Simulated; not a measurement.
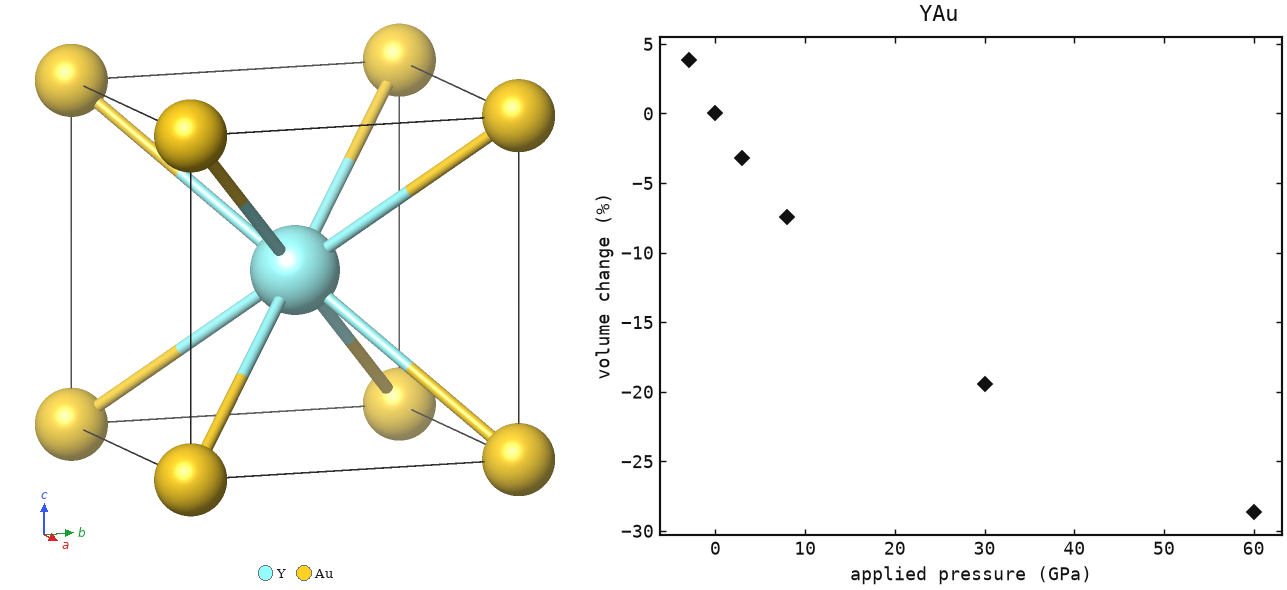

The plot gives the computed volume change against applied pressure for YAu, space group Pm-3m (No. 221). The conventional cell is drawn beside the plot.

Structure:
```xyz
2
Lattice="3.6045 0.0000 0.0000 0.0000 3.6045 0.0000 0.0000 0.0000 3.6045" Properties=species:S:1:pos:R:3 pbc="T T T"
Y     1.8022    1.8022    1.8022
Au    0.0000    0.0000    0.0000
```

Calculation: volume, enthalpy and cell of a crystal along a series of hydrostatic pressures at zero temperature, keeping its symmetry; changes are against the given cell; the k mesh follows the cell and the gap; plane waves with PAW datasets, Γ-centred k mesh. Level: PBE, no spin polarisation.

wave cutoff 420 eV; occupations Gaussian; k mesh at zero pressure 12×12×12; smearing width at zero pressure 0.1 eV.

The point at applied pressure 15 GPa is left out of the plot. What does the calculation give there?

```json
{"applied pressure (GPa)": "15", "volume change (%)": "-12.17"}
```

Keep in mind: far from the equilibrium volume.

Run times: 7 timed runs behind this (inputs of 2 atoms) took 13 to 49 s of wall time each (median 14 s), on one thread of Intel Xeon at 2.5 GHz (Skylake/Cascade Lake), where recorded. Of these: PBE cell relaxation, 49 s. Some hosts were shared, and the program was a development build.
